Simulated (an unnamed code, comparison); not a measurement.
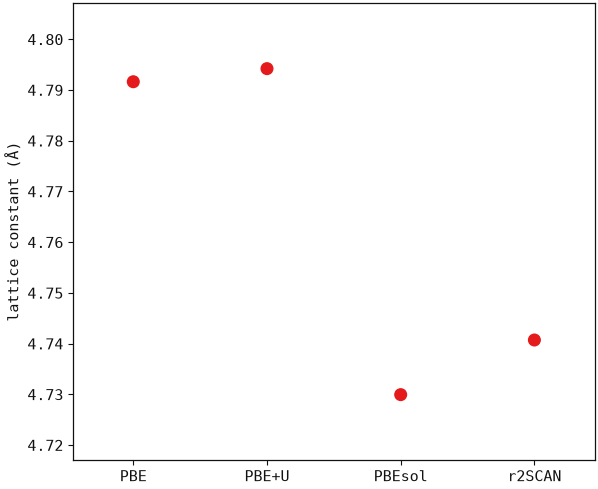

The plot gives the lattice constant a (P-3m1, standard setting, hexagonal axes) of YbMg₂Bi₂ (CaAl2Si2 type, trigonal), space group P-3m1 (No. 164) by several levels of theory; the measured value is left out.

Calculation (unnamed code): density functional and related methods for the ideal system with static nuclei, beside a published experiment.

The measurement: neutron powder diffraction, Rietveld; melted, ground and annealed powder.

Settings: PBE: 420 eV, k mesh 10×10×6, own relaxed cell; PBE+U: 420 eV, k mesh 10×10×6, own relaxed cell; PBEsol: 420 eV, k mesh 10×10×6, own relaxed cell; r2SCAN: 500 eV, k mesh 10×10×6, own relaxed cell.

Levels marked +U use U_eff: Yb 6 eV.

Where does the measured value lie?

The measured value is 4.7321 ± 0.0001 Å. Nearest: PBEsol. From nearest to farthest: PBEsol 4.730 (under 0.05 % off); r2SCAN 4.741 (+0.2 %); PBE 4.792 (+1.3 %); PBE+U 4.794 (+1.3 %) (values in Å). The measurement lies within the span of the levels.

Note: about the measurement and the calculation: same hexagonal axis of the same trigonal phase; measured at 300 K, computed for static nuclei; runs made as convergence tests (coarser mesh, lower cutoff, thinner slab) are left out here.

Notes kept with the whole set of runs made for this paper; some concern runs or levels that aren't shown here:
- The PBE+U (300 eV and coarse mesh) energy-volume fit is poor and is not used.

Run times: 5 of the runs behind this (unnamed code; inputs of 5 atoms) took 40 to 95 s of wall time each (median 55 s), on 2 to 4 threads of various AMD EPYC and Arm Neoverse processors. Of these: PBEsol cell relaxation, 40 s on 4 threads; PBE+U cell relaxation, 43 s on 4 threads; r2SCAN fixed-volume relaxation, 55 s on 4 threads; PBE cell relaxation, 95 s on 4 threads. Each time covers all that its run computed. The hosts were shared, and the unnamed code was a development build.
